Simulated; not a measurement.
# TiSi: 8 runs along one coordinate

System: TiSi (Pnma, 8 atoms in the cell).
Method: DFT PBEsol, scalar-relativistic, plane waves, PAW, no spin polarisation.

The 8 runs differ only in the geometry, by a shift of atoms along one path in a fixed cell. The shift s is measured from run 5: Ti2 moves along the Cartesian direction (−0.26, 0.00, −0.97), and Ti1, Ti3, Ti4, Si5, Si6, Si7 and Si8 with it in fixed proportion. The structure derives from a Materials Project entry.

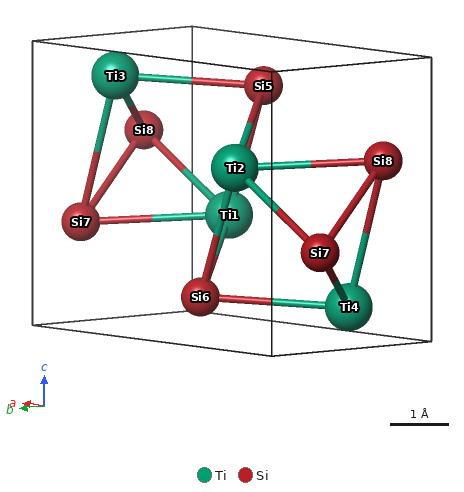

Figure 1. The structure of run 5 (ball-and-stick view of the cell of the calculation, seen at an oblique angle; atoms are numbered from 1 in the order of the input).

**Input of run 5**
```yaml
crystal:
  lattice:
    - [6.4518128536, 0.0, 0.0]
    - [0.0, 3.6224438911, 0.0]
    - [0.0, 0.0, 4.963797418]
  atoms:
    - { symbol: Ti, position: [0.6790937062, 0.25, 0.385190625] }
    - { symbol: Ti, position: [0.3209062938, 0.75, 0.614809375] }
    - { symbol: Ti, position: [0.8209062938, 0.75, 0.885190625] }
    - { symbol: Ti, position: [0.1790937062, 0.25, 0.114809375] }
    - { symbol: Si, position: [0.5352242468, 0.25, 0.8550665022] }
    - { symbol: Si, position: [0.4647757532, 0.75, 0.1449334978] }
    - { symbol: Si, position: [0.9647757532, 0.75, 0.3550665022] }
    - { symbol: Si, position: [0.0352242468, 0.25, 0.6449334978] }
basis:
  ecutwfc: 420
kpoints:
  mp_grid: { grid: [6, 12, 8] }
hamiltonian:
  xc: pbesol
scf:
  occupations: { method: gaussian, width: 0.15 }
output:
  forces: true
  stress: true
  eigenvalues: true
```

Command:
```bash
dft run input.yaml --threads 2 --pin off --max-ram 5120MiB --backend cpu --events-out ev --progress --plain --runs-dir out
```

Lattice vectors (Å) and fractional positions of run 5:
```
   6.451813    0.000000    0.000000
   0.000000    3.622444    0.000000
   0.000000    0.000000    4.963797
Ti  0.679094  0.250000  0.385191
Ti  0.320906  0.750000  0.614809
Ti  0.820906  0.750000  0.885191
Ti  0.179094  0.250000  0.114809
Si  0.535224  0.250000  0.855067
Si  0.464776  0.750000  0.144933
Si  0.964776  0.750000  0.355067
Si  0.035224  0.250000  0.644933
```

Run 2 differs from it as follows:
```diff
-    - { symbol: Ti, position: [0.6790937062, 0.25, 0.385190625] }
-    - { symbol: Ti, position: [0.3209062938, 0.75, 0.614809375] }
-    - { symbol: Ti, position: [0.8209062938, 0.75, 0.885190625] }
-    - { symbol: Ti, position: [0.1790937062, 0.25, 0.114809375] }
-    - { symbol: Si, position: [0.5352242468, 0.25, 0.8550665022] }
-    - { symbol: Si, position: [0.4647757532, 0.75, 0.1449334978] }
-    - { symbol: Si, position: [0.9647757532, 0.75, 0.3550665022] }
-    - { symbol: Si, position: [0.0352242468, 0.25, 0.6449334978] }
+    - { symbol: Ti, position: [0.6671680033, 0.25, 0.3267746058] }
+    - { symbol: Ti, position: [0.3328319967, 0.75, 0.6732253942] }
+    - { symbol: Ti, position: [0.8328319967, 0.75, 0.8267746058] }
+    - { symbol: Ti, position: [0.1671680033, 0.25, 0.1732253942] }
+    - { symbol: Si, position: [0.5708117816, 0.25, 0.8493094579] }
+    - { symbol: Si, position: [0.4291882184, 0.75, 0.1506905421] }
+    - { symbol: Si, position: [0.9291882184, 0.75, 0.3493094579] }
+    - { symbol: Si, position: [0.0708117816, 0.25, 0.6506905421] }
```

**Results, with one run withheld**

| run | shift s of Ti2 (Å) | free energy per atom, from the lowest run given (meV) | pressure (GPa) | force along the path (eV/Å) |
| --- | --- | --- | --- | --- |
| 1 | −0.3750 | 319.85 | 8.53 | 17.485 |
| 2 | −0.3000 | ? | ? | ? |
| 3 | −0.2250 | 65.73 | 2.18 | 9.281 |
| 4 | −0.1500 | 0.19 | 0.53 | 4.680 |
| 5 | 0.0000 | 0.00 | 0.66 | −4.708 |
| 6 | 0.0750 | 67.01 | 2.53 | −9.637 |
| 7 | 0.1875 | 260.07 | 7.88 | −18.141 |
| 8 | 0.2250 | 352.89 | 10.41 | −21.526 |

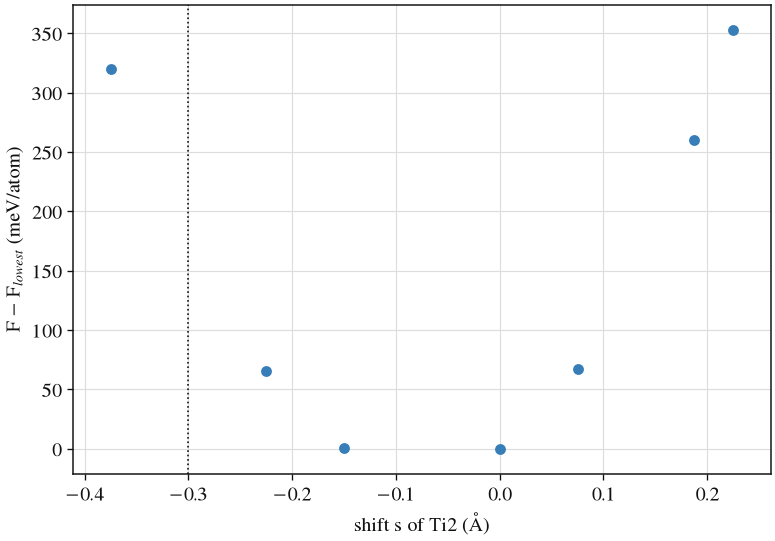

Figure 2. Free energy per atom of the runs given; the dotted line marks run 2.

Fit the runs given and predict run 2.

A cubic polynomial in the coordinate, fitted to the 7 runs given, misses them by at most 1.54 meV per atom. With x = s + 0.0375, it reads F = −17.684 + 289.1 x + 4066.6 x² + 735.47 x³ (meV per atom). At run 2 it gives 173.34 meV per atom, and the run itself gives 173.47. The slope of the fit gives a force −dF/ds of 13.551 eV/Å along the path (summed over the atoms that move), and the printed forces give 13.641 eV/Å. The fit has its minimum at s = −0.0734 Å.

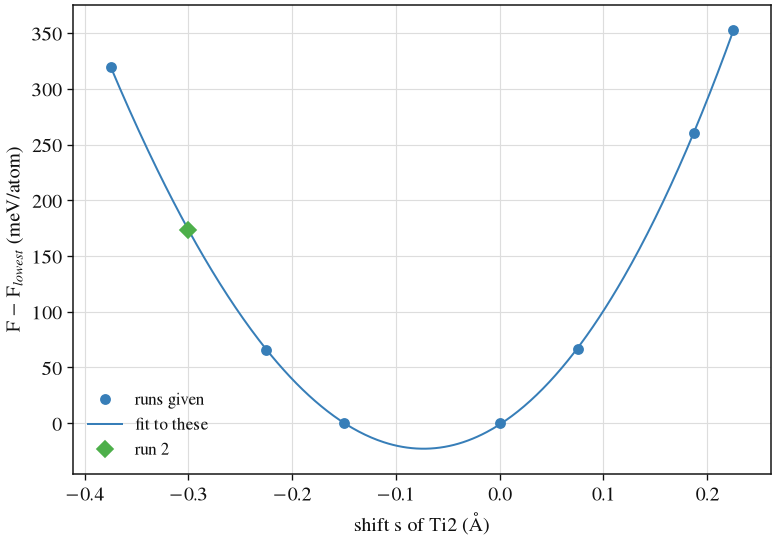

Figure 3. The fit and the withheld run.

**Output, shortened to warnings, some set-up lines, iterations and results (run 2)**
```
Basis set: ecut = 420 eV, 2265 PW (Γ), exchange–correlation on 90×50×72 points (8 copies of the dense FFT grid, shifted against one another)
Symmetry: 8 space group operations
k-points: 140 of 576
Initial density: superposition of atomic densities (neutral atoms: chi_scale 0, normalization atom), corrected by the library's trained network
[...]
SCF iter   1: F=—  HF=-12386.851948 eV  |F-HF|=—  |Δ(HF+E_count)|=         —  Δρ=6.22e-3  dr2=3.56e-2  ethr=1.77e-3  ⟨swp⟩=5.6  Hψ=22925  notcnv=0
SCF iter   2: F=—  HF=-12386.843116 eV  |F-HF|=—  |Δ(HF+E_count)|=   8.83e-3  Δρ=3.16e-3  dr2=1.15e-2  ethr=5.56e-5  ⟨swp⟩=2.6  Hψ=8922  notcnv=0  defer=2
SCF iter   3: F=—  HF=-12386.840210 eV  |F-HF|=—  |Δ(HF+E_count)|=   2.91e-3  Δρ=8.13e-4  dr2=7.99e-4  ethr=1.80e-5  ⟨swp⟩=2.0  Hψ=7155  notcnv=0  defer=2
SCF iter   4: F=—  HF=-12386.839987 eV  |F-HF|=—  |Δ(HF+E_count)|=   2.23e-4  Δρ=1.43e-4  dr2=2.25e-5  ethr=1.25e-6  ⟨swp⟩=2.3  Hψ=8714  notcnv=0  defer=2
SCF iter   5: F=—  HF=-12386.839998 eV  |F-HF|=—  |Δ(HF+E_count)|=   1.11e-5  Δρ=3.49e-5  dr2=1.35e-6  ethr=3.51e-8  ⟨swp⟩=2.0  Hψ=7619  notcnv=0  defer=2
SCF iter   6: F=-12386.839998 eV  HF=-12386.839998 eV  |F-HF|=2.94e-8  |Δ(HF+E_count)|=   2.61e-7  Δρ=7.11e-6  dr2=6.40e-8  ethr=1.56e-10  ⟨swp⟩=7.4  Hψ=25534  notcnv=0
SCF 1 converged in 6 iterations: F = -12386.839998 eV  dr2 = 6.40e-8
SCF converged after 6 iterations
Free energy (F): -12386.839998 eV
Harris-Foulkes:  -12386.839998 eV  (|F-HF|=2.94e-8)
Internal energy: -12386.811062 eV  (E = F + TS)
E sigma→0 (E₀):  -12386.825530 eV
Entropy (-TS):   -0.028936 eV (-3.617 meV/atom)
Fermi energy:    13.078654 eV
--- Per-component energies (eV) ---
  E_band       = -526.492631
  E_kinetic    = 1272.696584
  E_local      = -3697.323428  (includes V_loc(G=0)·N_el)
  E_nonlocal   = 143.776988
  E_hartree    = 1568.863429
  E_xc         = -617.400772
  E_vxc        = -688.833430  (∫ρ·V_xc dr)
  E_paw        = -6087.653838  (= ΣΔE_a)
  E_vpaw       = -694.533787  (= ΣTr[D̂ρ^β])
  E_aug_tail   = 0.000448  (compensation charges beyond the density's cutoff)
  E_ewald      = -4970.454253
  E_core_change = 0.683780  (= ΣΔE_core)
  E_smearing   = -0.028936  (= −TS)
  E_closure    = 0.000000  (closes the sum)
  Σ components = -12386.839998   (vs F -12386.839998, Δ=0.00e0)
--- Forces (eV/Å), atoms counted from 1 ---
  atom   1  Ti     0.49021806     0.00000000     2.68421035
  atom   2  Ti    -0.49021806     0.00000000    -2.68421035
  atom   3  Ti    -0.49021806     0.00000000     2.68421035
  atom   4  Ti     0.49021806     0.00000000    -2.68421035
  atom   5  Si    -1.00436254     0.00000000    -0.82546082
  atom   6  Si     1.00436254     0.00000000     0.82546082
  atom   7  Si     1.00436254     0.00000000    -0.82546082
  atom   8  Si    -1.00436254     0.00000000     0.82546082
  max |Σ_I F_I| component: 1.73e-18 eV/Å
--- Stress (GPa, compression-positive) ---
        2.758705       0.000000       0.000000
        0.000000       5.716610       0.000000
        0.000000       0.000000       6.170947
  P = ⅓ Tr σ = 4.8821 GPa (48.821 kbar)
```

Time and hardware: 8 timed runs behind this (PBEsol single point; inputs of 8 atoms) needed 20 to 23 s of wall time each (median 20 s), on 2 threads of Intel Xeon Platinum 8259CL (Skylake/Cascade Lake). The hosts were shared with other jobs. The program was a development build.
